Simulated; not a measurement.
**BaP$_{2}$Rh$_{2}$: density, localisation and related maps**

```yaml
crystal:
  lattice:
    - [3.92177, 0.00000, 0.00000]
    - [0.00000, 3.92177, 0.00000]
    - [0.00000, 0.00000, 12.50261]
  atoms:
    - { symbol: Ba, position: [0.00000, 0.00000, 0.00000] }
    - { symbol: Ba, position: [0.50000, 0.50000, 0.50000] }
    - { symbol: P, position: [0.50000, 0.50000, 0.14850] }
    - { symbol: P, position: [0.00000, 0.00000, 0.64850] }
    - { symbol: P, position: [0.00000, 0.00000, 0.35150] }
    - { symbol: P, position: [0.50000, 0.50000, 0.85150] }
    - { symbol: Rh, position: [0.00000, 0.50000, 0.25000] }
    - { symbol: Rh, position: [0.50000, 0.00000, 0.75000] }
    - { symbol: Rh, position: [0.50000, 0.00000, 0.25000] }
    - { symbol: Rh, position: [0.00000, 0.50000, 0.75000] }
```

Space group I4/mmm; a cell that goes back to a database of computed crystals (as listed there, or changed since), not necessarily the ambient phase; computed without spin polarisation.

Level of theory: DFT PBEsol, scalar-relativistic, plane waves, PAW.

Core electrons are frozen (PAW), and the valence fields are smoothed inside the atomic spheres.

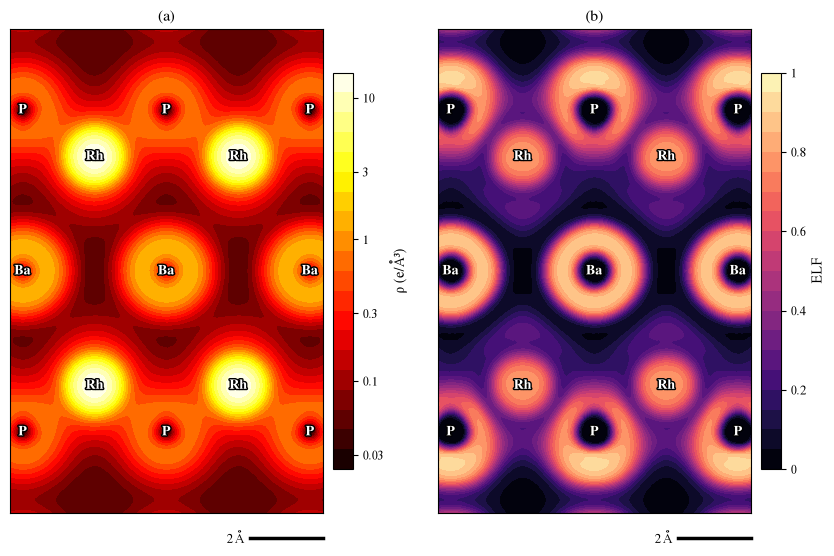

Figure 1. (a) valence pseudo-density; (b) ELF on the (010) plane of the conventional cell.

**Interpret the plot.**

The plane passes through Ba, P and Rh nuclei.
P–Rh (2.34 Å): the density is about 0.65 e/Å³ at the midpoint; the ELF peaks at about 0.75 in the valence shell of P, 0.8 Å from its nucleus, and is about 0.40 at the midpoint.
Between the atoms the lowest density in this plane is 0.05 e/Å³.
The features right at Ba and Rh lie inside the PAW spheres, where the map follows smoothed inner orbitals and isn't to be read closely.

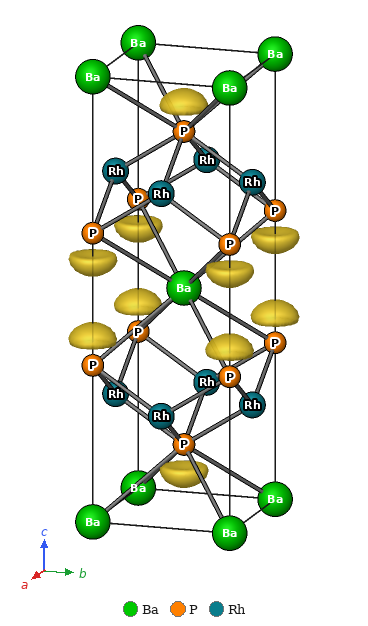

Figure 2. Isosurface of the electron localisation function at 0.85 (yellow), seen slightly off an axis. Core shells and regions of very low density are left out. Sticks mark near contacts.

**Identify the bonds, lone pairs and shells in this picture.**

The surface consists of four lobes on P, pointing away from the bonds (lone pairs), counted in one cell of 10 atoms. Any copies at cell faces, edges or corners count once.


 Ba–P (3.34 Å): the ELF peaks at about 0.80 in the valence shell of P, 0.9 Å from its nucleus, and drops to about 0.10 between the two atoms: no localised pair shows between them.

**Metal or insulator at this level of theory?**

It is gapless in this calculation (a metal or semimetal).

Cost: the PBEsol cell relaxation behind this (5 atoms in its input) took 3.6 min on 2 threads of AMD EPYC (Zen 3), with a peak memory of 0.74 GiB. Launch command: `dft run input.yaml --threads 2 --pin off --max-ram 5120MiB --backend cpu --events-out ev --progress --plain --runs-dir out`. The host was shared with other jobs. The program was a development build.
